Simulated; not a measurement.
Band-structure calculation of WSe2 (part 2 of 2)

Continued. System: WSe2 (6 atoms in the cell). Method: DFT, PBE, all-electron LAPW, scalar-relativistic, no spin polarisation; 11×11×3 k-mesh, Fermi–Dirac smearing of 0.08 eV. The structure derives from an entry of the Crystallography Open Database.

Geometry of the input (Å; fractional positions):
```
3.2900  0.0000  0.0000
-1.6450  2.8492  0.0000
0.0000  0.0000  12.9700
W  0.3333  0.6667  0.2500
W  0.6667  0.3333  0.7500
Se 0.3333  0.6667  0.6210
Se 0.6667  0.3333  0.1210
Se 0.3333  0.6667  0.8790
Se 0.6667  0.3333  0.3790
```

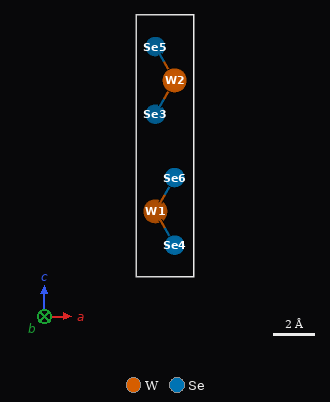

Fig. 1: The input geometry (ball-and-stick view of the cell of the calculation, along the b axis; atoms are numbered from 1 in the order of the input).

### Output, continued
```
  k-point 2: bands = ["-403.1812", "-403.1812", "-403.1755", "-403.1755", "-403.1755", "-403.1755", "-218.2404", "-218.2404", "-218.2404", "-218.2404", "-218.2296", "-218.2296", "-218.2296", "-218.2296", "-218.2256", "-218.2256", "-193.0167", "-193.0167", "-193.0167", "-193.0167", "-132.4975", "-132.4975", "-132.4975", "-132.4975", "-132.4975", "-132.4975", "-132.4975", "-132.4975", "-132.4582", "-132.4582", "-132.4582", "-132.4582", "-59.1095", "-59.1095", "-32.7233", "-32.7232", "-32.7230", "-32.7229", "-32.7228", "-32.7227", "-32.7224", "-32.7223", "-32.6962", "-32.6962", "-32.6960", "-32.6959", "-32.6953", "-32.6951", "-32.6950", "-32.6948", "-32.6848", "-32.6846", "-32.6827", "-32.6824", "-23.4012", "-23.4012", "-23.2938", "-23.2938", "-23.2793", "-23.2793", "-13.4071", "-13.4071", "-13.4068", "-13.4068", "-13.3976", "-13.3976", "-13.3929", "-13.3929", "-13.3926", "-13.3926", "-13.3894", "-13.3894", "-13.3867", "-13.3867", "-0.0211", "0.2289", "1.0995", "1.5074", "8.1616", "9.2636", "11.3978", "12.0839", "12.1153", "12.5802", "12.6062", "13.0263", "13.3691", "13.4321", "13.5591", "14.0602", "14.2649", "14.9309", "17.4746", "17.5482", "17.6148", "17.6766", "17.6910", "17.9327", "17.9637", "18.0685", "20.3420", "20.9025", "23.4639", "23.4712", "24.0166", "24.7367", "24.9721", "25.1221", "25.6591", "26.0570", "26.1918"]
  k-point 31: bands = ["-403.1812", "-403.1812", "-403.1755", "-403.1755", "-403.1755", "-403.1755", "-218.2404", "-218.2404", "-218.2404", "-218.2404", "-218.2296", "-218.2296", "-218.2296", "-218.2296", "-218.2256", "-218.2256", "-193.0167", "-193.0167", "-193.0167", "-193.0167", "-132.4975", "-132.4975", "-132.4975", "-132.4975", "-132.4975", "-132.4975", "-132.4975", "-132.4975", "-132.4582", "-132.4582", "-132.4582", "-132.4582", "-59.0990", "-59.0990", "-32.7218", "-32.7218", "-32.7208", "-32.7207", "-32.7199", "-32.7198", "-32.7198", "-32.7198", "-32.6980", "-32.6978", "-32.6971", "-32.6970", "-32.6961", "-32.6960", "-32.6960", "-32.6959", "-32.6827", "-32.6827", "-32.6802", "-32.6802", "-23.4618", "-23.4618", "-23.4096", "-23.4096", "-23.3508", "-23.3508", "-13.4067", "-13.4067", "-13.4047", "-13.4047", "-13.3960", "-13.3960", "-13.3958", "-13.3958", "-13.3946", "-13.3946", "-13.3904", "-13.3904", "-13.3861", "-13.3861", "2.2425", "2.2621", "2.3663", "2.3852", "9.2805", "9.3270", "9.3940", "9.4720", "10.5631", "10.5850", "10.8908", "10.9766", "11.5705", "11.6664", "12.4289", "12.5598", "14.6490", "14.7733", "16.5908", "16.5975", "17.3581", "17.9032", "18.1688", "18.2780", "19.4199", "19.6631", "20.8139", "21.0500", "21.3837", "22.2093", "23.5507", "23.9304", "25.7298", "25.8455", "26.0597", "26.3429", "26.4034"]
--- Löwdin populations: 6 sites ---
  site symbol       q [e]
     0      W     73.6387
     1      W     73.6387
     2     Se     34.0778
     3     Se     34.0778
     4     Se     34.0778
     5     Se     34.0778
  spilling = 0.001449 (of n_electrons = 284.000000)
```

### File dos.tsv
```
# E-E_F[eV]	g_bin_mean(E)[states/eV]	N(E)
# format = dft-dos/2
# fermi_ev = 15.569550
# fermi_mp_grid = 11 11 3
# fermi_mp_shift = 0 0 0
# g_bin_mean(E): the states in a bin one row spacing wide, centred on E, divided by that spacing. States that the method places at a single energy (under output.dos.method: tetrahedron, those of a tetrahedron whose four corners have one energy) are counted whole in the row whose bin holds that energy (on the edge of two bins, in the lower row). The sum of g_bin_mean over a run of rows, times the row spacing, is the number of states from half a spacing under the first of them to half a spacing over the last (a plain sum, not the trapezoid rule).
-14.000000	4.120937e0	1.505890e2
-13.800000	5.220635e0	1.514889e2
-13.600000	7.448171e0	1.527915e2
-13.400000	9.103514e0	1.543991e2
-13.200000	3.155786e0	1.559363e2
-13.000000	0.000000e0	1.560000e2
-12.800000	0.000000e0	1.560000e2
-12.600000	0.000000e0	1.560000e2
-12.400000	0.000000e0	1.560000e2
-12.200000	0.000000e0	1.560000e2
-12.000000	0.000000e0	1.560000e2
-11.800000	0.000000e0	1.560000e2
-11.600000	0.000000e0	1.560000e2
-11.400000	0.000000e0	1.560000e2
-11.200000	0.000000e0	1.560000e2
-11.000000	0.000000e0	1.560000e2
-10.800000	0.000000e0	1.560000e2
-10.600000	0.000000e0	1.560000e2
-10.400000	0.000000e0	1.560000e2
-10.200000	0.000000e0	1.560000e2
-10.000000	0.000000e0	1.560000e2
-9.800000	0.000000e0	1.560000e2
-9.600000	0.000000e0	1.560000e2
-9.400000	0.000000e0	1.560000e2
-9.200000	0.000000e0	1.560000e2
-9.000000	0.000000e0	1.560000e2
-8.800000	0.000000e0	1.560000e2
-8.600000	0.000000e0	1.560000e2
-8.400000	0.000000e0	1.560000e2
-8.200000	0.000000e0	1.560000e2
-8.000000	0.000000e0	1.560000e2
-7.800000	0.000000e0	1.560000e2
-7.600000	3.206963e-3	1.560000e2
-7.400000	1.602328e-1	1.560095e2
-7.200000	8.180502e-1	1.560760e2
-7.000000	1.726912e0	1.563211e2
-6.800000	2.470278e0	1.567704e2
-6.600000	3.306881e0	1.573419e2
-6.400000	5.134512e0	1.581306e2
-6.200000	3.671094e0	1.591749e2
-6.000000	5.937774e0	1.599320e2
-5.800000	4.435855e0	1.611446e2
-5.600000	3.458511e0	1.618809e2
-5.400000	2.482583e0	1.625094e2
-5.200000	3.963031e0	1.630077e2
-5.000000	5.083229e0	1.640478e2
-4.800000	6.450563e0	1.650636e2
-4.600000	3.570369e0	1.662408e2
-4.400000	3.414456e0	1.668790e2
-4.200000	3.712817e0	1.675838e2
-4.000000	5.128640e0	1.683695e2
-3.800000	6.619788e0	1.696688e2
-3.600000	4.450228e0	1.708029e2
-3.400000	3.454940e0	1.715525e2
-3.200000	3.174299e0	1.722056e2
-3.000000	6.340703e0	1.732023e2
-2.800000	7.587428e0	1.745423e2
-2.600000	8.454437e0	1.762289e2
-2.400000	4.432005e0	1.774801e2
-2.200000	5.437152e0	1.784330e2
-2.000000	3.430267e0	1.793940e2
-1.800000	2.961550e0	1.799025e2
-1.600000	6.602022e0	1.807288e2
-1.400000	5.284274e0	1.821480e2
-1.200000	3.625324e0	1.830375e2
-1.000000	2.167491e0	1.836020e2
-0.800000	7.689345e-1	1.838862e2
-0.600000	2.754019e-1	1.839830e2
-0.400000	4.761479e-3	1.840000e2
-0.200000	0.000000e0	1.840000e2
0.000000	0.000000e0	1.840000e2
0.200000	0.000000e0	1.840000e2
0.400000	0.000000e0	1.840000e2
0.600000	1.413638e-1	1.840025e2
0.800000	1.310433e0	1.841151e2
1.000000	2.934878e0	1.845197e2
1.200000	3.512523e0	1.852224e2
1.400000	5.172261e0	1.860360e2
1.600000	7.885587e0	1.872090e2
1.800000	8.729309e0	1.890965e2
2.000000	9.981658e0	1.908604e2
2.200000	6.907424e0	1.927962e2
2.400000	4.219261e0	1.936740e2
2.600000	4.808920e0	1.946387e2
2.800000	3.929276e0	1.955882e2
3.000000	2.564471e0	1.961741e2
3.200000	2.829631e0	1.966949e2
3.400000	5.535723e0	1.975512e2
3.600000	2.892143e0	1.984042e2
3.800000	3.363043e0	1.990469e2
4.000000	2.477311e0	1.995978e2
4.200000	2.099262e0	2.000462e2
4.400000	1.353051e0	2.004202e2
4.600000	1.142627e0	2.006387e2
4.800000	1.451398e0	2.008944e2
5.000000	1.847472e0	2.012253e2
5.200000	2.020923e0	2.016203e2
5.400000	1.893994e0	2.020024e2
5.600000	1.759446e0	2.023872e2
5.800000	2.087942e0	2.027353e2
6.000000	2.459453e0	2.032153e2
6.200000	2.725201e0	2.037226e2
6.400000	2.293511e0	2.042278e2
6.600000	2.467147e0	2.047222e2
6.800000	1.752754e0	2.051312e2
7.000000	2.372210e0	2.055323e2
7.200000	2.852520e0	2.060886e2
7.400000	2.682288e0	2.066116e2
7.600000	3.231180e0	2.072146e2
7.800000	3.640868e0	2.078639e2
8.000000	6.157217e0	2.090517e2
```

### File populations.tsv
```
# site	symbol	l	j	q
# orbitals = lowdin
# n_electrons = 284.000000
# spilling = 0.001449
# projection_atom_W: 1s2 2s2 2p6 3s2 3p6 3d10 4s2 4p6 4d10 4f14 5s2 5p6 5d4 6s2
# projection_atom_Se: 1s2 2s2 2p6 3s2 3p6 3d10 4s2 4p4
0	W	0_1S	-	2.000000
0	W	0_2S	-	1.999990
0	W	0_3S	-	1.999875
0	W	0_4S	-	1.998703
0	W	0_5S	-	1.977263
0	W	0_6S	-	0.625143
0	W	1_2P	-	6.000000
0	W	1_3P	-	6.000000
0	W	1_4P	-	5.999977
0	W	1_5P	-	5.996805
0	W	2_3D	-	10.000000
0	W	2_4D	-	9.999965
0	W	2_5D	-	5.041333
0	W	3_4F	-	13.999674
1	W	0_1S	-	2.000000
1	W	0_2S	-	1.999990
1	W	0_3S	-	1.999875
1	W	0_4S	-	1.998703
1	W	0_5S	-	1.977263
1	W	0_6S	-	0.625143
1	W	1_2P	-	6.000000
1	W	1_3P	-	6.000000
1	W	1_4P	-	5.999977
1	W	1_5P	-	5.996805
1	W	2_3D	-	10.000000
1	W	2_4D	-	9.999965
1	W	2_5D	-	5.041333
1	W	3_4F	-	13.999674
2	Se	0_1S	-	1.999996
2	Se	0_2S	-	1.999784
2	Se	0_3S	-	1.995385
2	Se	0_4S	-	1.825907
2	Se	1_2P	-	5.999996
2	Se	1_3P	-	5.998823
2	Se	1_4P	-	4.258593
2	Se	2_3D	-	9.999290
3	Se	0_1S	-	1.999996
3	Se	0_2S	-	1.999784
3	Se	0_3S	-	1.995385
3	Se	0_4S	-	1.825907
3	Se	1_2P	-	5.999996
3	Se	1_3P	-	5.998823
3	Se	1_4P	-	4.258593
3	Se	2_3D	-	9.999290
4	Se	0_1S	-	1.999996
4	Se	0_2S	-	1.999784
4	Se	0_3S	-	1.995385
4	Se	0_4S	-	1.825907
4	Se	1_2P	-	5.999996
4	Se	1_3P	-	5.998823
4	Se	1_4P	-	4.258593
4	Se	2_3D	-	9.999290
5	Se	0_1S	-	1.999996
5	Se	0_2S	-	1.999784
5	Se	0_3S	-	1.995385
5	Se	0_4S	-	1.825907
5	Se	1_2P	-	5.999996
5	Se	1_3P	-	5.998823
5	Se	1_4P	-	4.258593
5	Se	2_3D	-	9.999290
```

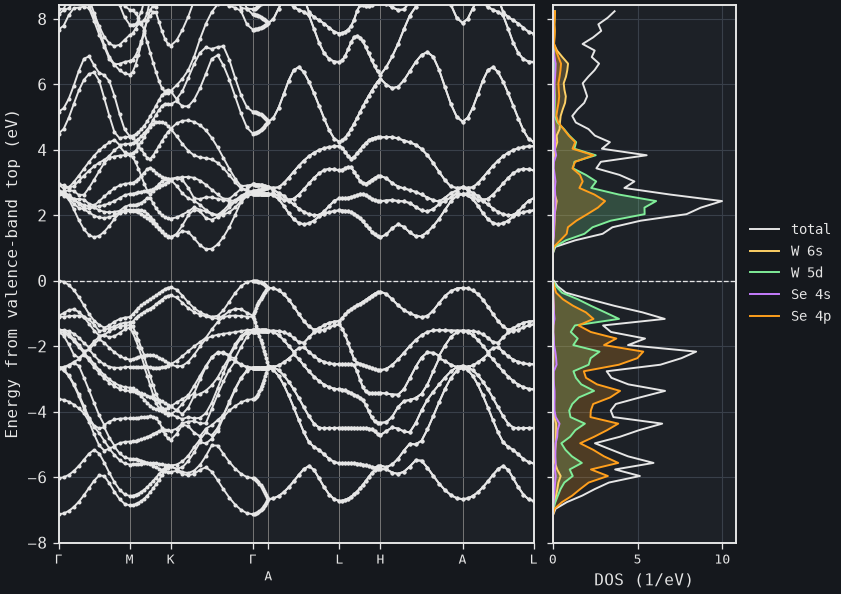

Fig. 2: Band structure along Γ–M–K–Γ–A–L–H–A–L and density of states (projected on atomic shells), with energies from the valence-band top. There is a gap of 0.96 eV on this path, indirect, from Γ to between K and Γ.

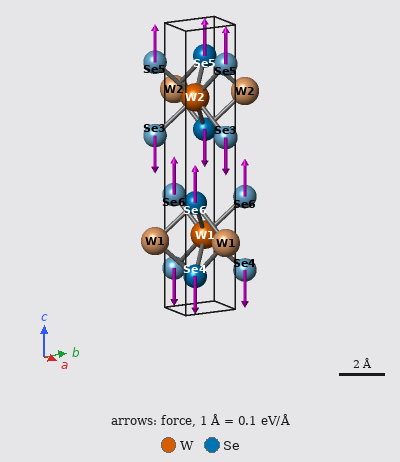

Fig. 3: Forces on the atoms as pink arrows (ball-and-stick view of the cell of the calculation, seen slightly off an axis; neighbours outside the cell are drawn fainter; atoms are numbered from 1 in the order of the input). The largest act on all 4 Se atoms (0.17 eV/Å). The geometry is not a stationary point of this energy.

### Results in brief

- outcome: converged
- space group (tolerance 0.01 Å): P6₃/mmc (194)
- electrons in bands (core shells apart): 184
- free energy: −1142910.3493 eV
- Fermi energy: 15.570 eV
- pressure: 3.75 GPa
- electronic character: gap of 0.96 eV
- largest force (length of the vector): 0.173 eV/Å
- wall time: 90 s (CPU time 3 min)
- peak memory: 1.2 GiB

### Remarks

Spin–orbit coupling is left out, which matters for W.

Hardware used: 2 threads of Intel Xeon 6975P-C (Granite Rapids). The host was shared with other jobs. The program was a development build.
